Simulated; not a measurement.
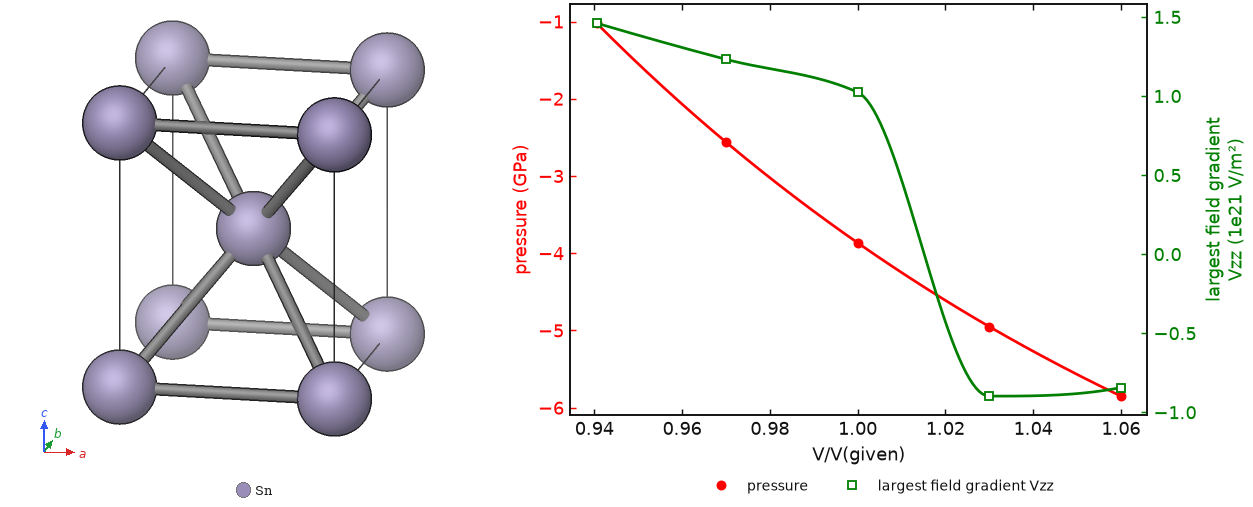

Calculation: periodic Kohn-Sham DFT of a crystal at fixed atoms, scaled to the stated factor times the given cell; pressure positive in compression. Level: LDA.

- method: frozen-core PAW
- relativity: scalar
- k mesh: 13×13×13
- occupations: Fermi–Dirac
- smearing width: 0.08 eV
- wave cutoff: 420 eV
- PAW set: soft_2

Cell as given: a = 3.335 Å, b = 3.335 Å, c = 3.335 Å, α = 119.06°, β = 108.24°, γ = 101.61°; 1 atom.

Pressure and largest field gradient Vzz against V/V(given) for Sn, space group Immm (No. 71). The conventional cell is drawn beside the plot.

V(given) is 27.87 Å³/atom.

The pressure falls from −1.021 GPa at V/V(given) 0.941 to −5.850 GPa at 1.060. The largest field gradient Vzz goes from 1.461 1e21 V/m² at V/V(given) 0.941 to −0.844 1e21 V/m² at 1.060, not monotonically, with a low of −0.898 1e21 V/m² at 1.030.

Note: PAW files made with PBE; field gradient without spin-orbit coupling on heavy atoms; no gap: field gradients move with the k mesh; the volumes run don't bracket the minimum of the energy, so any equilibrium value is extrapolated; the atomic fractions, and in a volume scan the shape, are frozen while scaling, which makes layered, chain and framework solids too stiff.

Input of one of the runs behind the figure:
```
crystal:
  lattice:
    - [-1.69122, 1.954661, 2.10787]
    - [1.69122, -1.954661, 2.10787]
    - [1.69122, 1.954661, -2.10787]
  atoms:
    - { symbol: Sn, position: [0.0, 0.0, 0.0] }
kpoints:
  mp_grid: { grid: [13, 13, 13] }
  band_path:
    path:
      - [0.0, 0.0, 0.0]
      - [0.5, 0.5, -0.5]
      - [0.4109357672, 0.5890642328, -0.4109357672]
      - [-0.4109357672, 0.4109357672, 0.4109357672]
      - [0.0, 0.0, 0.0]
      - [0.4649786141, -0.4649786141, 0.4649786141]
      - [0.5350213859, 0.4649786141, -0.4649786141]
      - [0.5, 0.5, -0.5]
      - [0.0, 0.0, 0.0]
    npoints: 14
scf:
  occupations: { method: fermi_dirac, width: 0.08 }
hamiltonian:
  xc: lda
  pseudopotentials: { kind: paw }
output:
  forces: true
  stress: true
  eigenvalues: true
  efg: { contact_densities: true }
  populations: true
  bader: true
  dos: { projected: true, de: 0.2, e_range: [-14, 8] }
  write_density: true
  write_potential: true
  elf: true
  volumetric_format: npy
```

Command:
```bash
dft run input.yaml --threads 1 --pin off --max-ram 2048MiB --backend cpu --events-out ev --progress --plain --runs-dir out
```

Cost: 5 timed runs behind this took 3.1 to 8.6 s of wall time each (median 4.3 s), on one thread of Intel Xeon 6975P-C (Granite Rapids). The hosts were shared with other jobs. The program was a development build.
